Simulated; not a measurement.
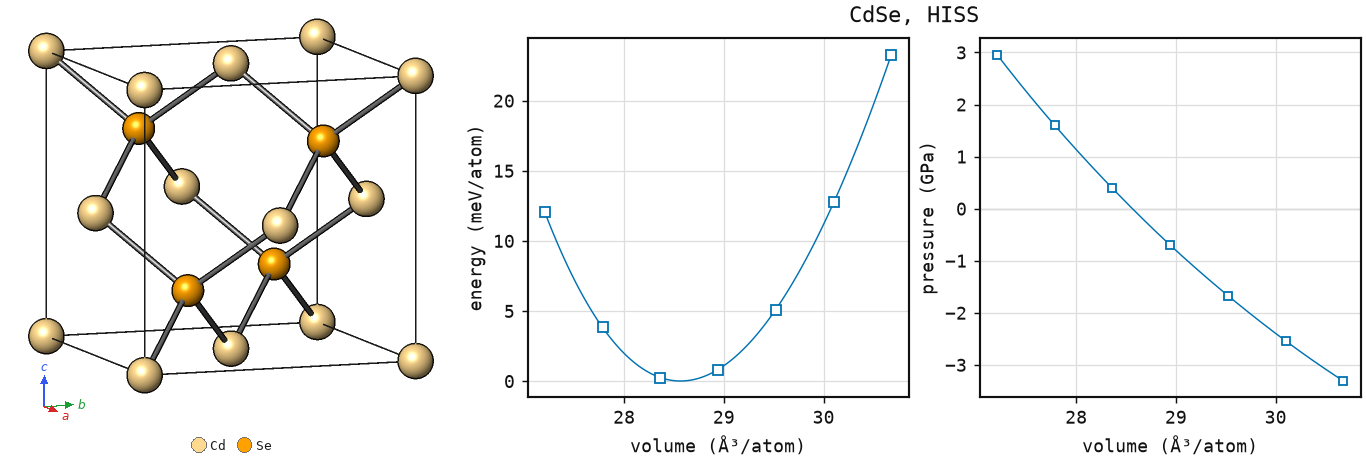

The plot gives the computed energy and pressure against volume for CdSe, space group F-43m (No. 216). The conventional cell is drawn beside the plot.

Cell as given: a = 4.342 Å, b = 4.342 Å, c = 4.342 Å, α = 60.00°, β = 60.00°, γ = 60.00°; 2 atoms.

How it was computed, with an electronic-structure code: plane-wave DFT, no spin polarisation; energies at scaled volumes of the given cell, shape and fractions fixed, counted from the fit's minimum, third-order Birch-Murnaghan fit. Level: HISS.

- k mesh: 4×4×4
- occupations: Fermi–Dirac
- smearing width: 0.05 eV
- potentials: built-in PAW
- wave cutoff: 420 eV
- density cutoff: 1680 eV

### How stiff is the solid, and where is its volume at rest?

A third-order Birch–Murnaghan fit gives V0 = 28.57 Å³/atom, B0 = 54.4 GPa and B′ = 4.5.

### Read off the course of the pressure.

It falls from 2.96 GPa at volume 27.21 Å³/atom to −3.31 GPa at 30.68 Å³/atom, and changes sign near 28.57 Å³/atom.

Caveats: coarse k mesh.

Time and hardware: the HISS equation of state behind this (2 atoms in its input) needed 48 s of wall time on 2 threads of AMD EPYC 9B45 (Zen 5). The host was shared with other jobs. The program was a development build.
